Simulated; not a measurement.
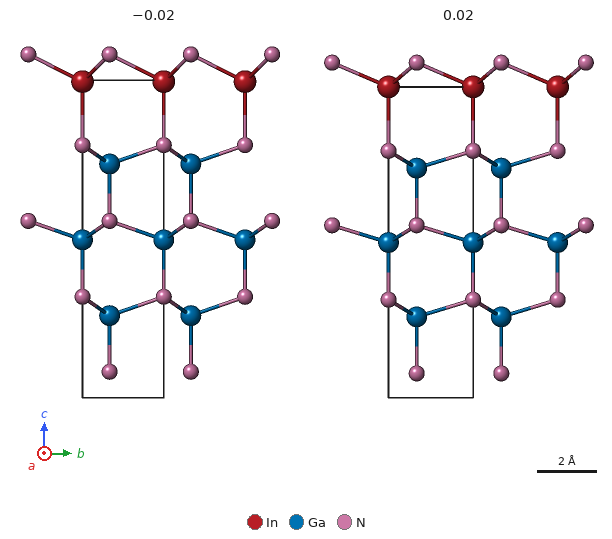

Solid InGa$_{3}$N$_{4}$ (set up in P3m1), under biaxial strain in the a–b plane (c and atoms relaxed), with energies (extrapolated to zero smearing) counted from the relaxed crystal, which is the row at zero. The picture shows the first and the last member. The picture is a ball-and-stick view of the cell of the calculation, repeated 1 × 2 × 1 with one cell outlined, seen along the a axis.

Computed with an electronic-structure code: DFT r2SCAN, scalar-relativistic, plane waves, PAW. Set-up: plane-wave cutoff 500 eV; k-point mesh 12 × 12 × 4; occupations gaussian; smearing width 0.02 eV; no spin polarisation; force threshold 0.008 eV/Å.

```json
{"strain": "−0.02", "energy (meV/atom)": "11.94", "a (Å)": "3.202", "c (Å)": "10.831", "band gap (eV)": "1.01"}
{"strain": "−0.01", "energy (meV/atom)": "2.91", "a (Å)": "3.234", "c (Å)": "10.775", "band gap (eV)": "1.05"}
{"strain": "0.0", "energy (meV/atom)": "0.00", "a (Å)": "3.267", "c (Å)": "10.719", "band gap (eV)": "1.07"}
{"strain": "0.01", "energy (meV/atom)": "?", "a (Å)": "?", "c (Å)": "?", "band gap (eV)": "?"}
{"strain": "0.02", "energy (meV/atom)": "10.95", "a (Å)": "3.332", "c (Å)": "10.605", "band gap (eV)": "1.08"}
```

### Estimate the missing row from the others, and compare with the calculation.

A parabola through three neighbouring rows (−0.01, 0.0, 0.02) gives, with Lagrange weights, (−0.3333)(2.91) + (1.0000)(0.00) + (0.3333)(10.95) = 2.68 meV/atom. The calculation gives 2.81 meV/atom (a = 3.300 Å, c = 10.662 Å). The estimate is 0.13 meV/atom too low. For the gap a parabola through the rows −0.01, 0.0, 0.02 gives 1.08 eV, and the calculation 1.08 eV (semilocal gaps, lower than measured ones as a rule). From the first member to the last: Ga–N 1.958 → 2.012 Å, In–N 2.069 → 2.094 Å, In–N 2.167 → 2.184 Å.

The whole series:

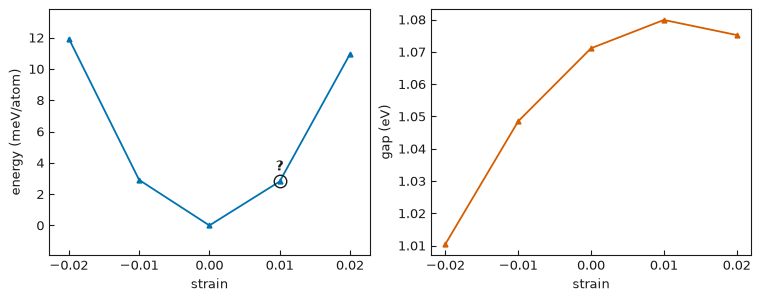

Whether another phase lies lower wasn't checked.

Wall-clock times with 8 atoms in the input, where recorded: r2SCAN single point, 15 s; r2SCAN cell relaxation (4 runs), 89 s to 2.2 min each. They ran on 2 threads of virtual AMD Turin (Zen 5). Launch command: `dft run input.yaml --threads 2 --pin off --max-ram 5120MiB --backend cpu --events-out ev --progress --plain --runs-dir out`. This isn't a like-for-like benchmark. The hosts were shared, and the program was a development build.
